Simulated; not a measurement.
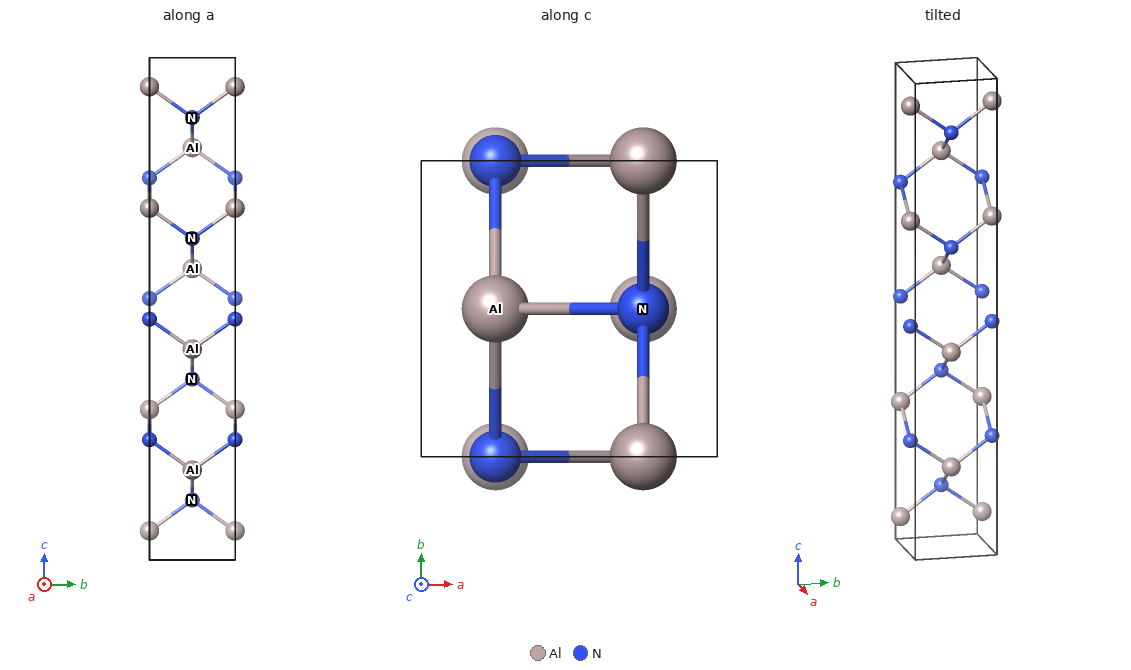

The image is a ball-and-stick drawing of a crystal, viewed along the a axis, along the c axis and slightly off an axis. The parallelepiped is the conventional unit cell. Cell: a = 3.114 Å, b = 3.114 Å, c = 18.274 Å, α = 90.00°, β = 90.00°, γ = 90.00°.

Caption:

Chemical formula AlN. The symmetry is that of Pmma (No. 51), on a primitive orthorhombic lattice. In the cell are 8 Al, 8 N, which makes 8 formula units. By contacts within bonding range, the coordination numbers are Al 2 to 4 (mean 3.5) and N 2 to 4 (mean 3.5). Some metal-metal contacts may not be counted. The contacts within bonding distance build AlN layers parallel to (001).

It goes back to a structure based on an entry of the Materials Project. It was relaxed with DFT PBE, scalar-relativistic, plane waves, PAW under a constraint or pressure on the cell, so some stress remains.

The PBE cell relaxation behind this (16 atoms in its input) took 2.9 min of wall time on 2 threads of Arm Neoverse V2, with a peak memory of 0.65 GiB. The host was shared, so the time is rough. The program was a development build.
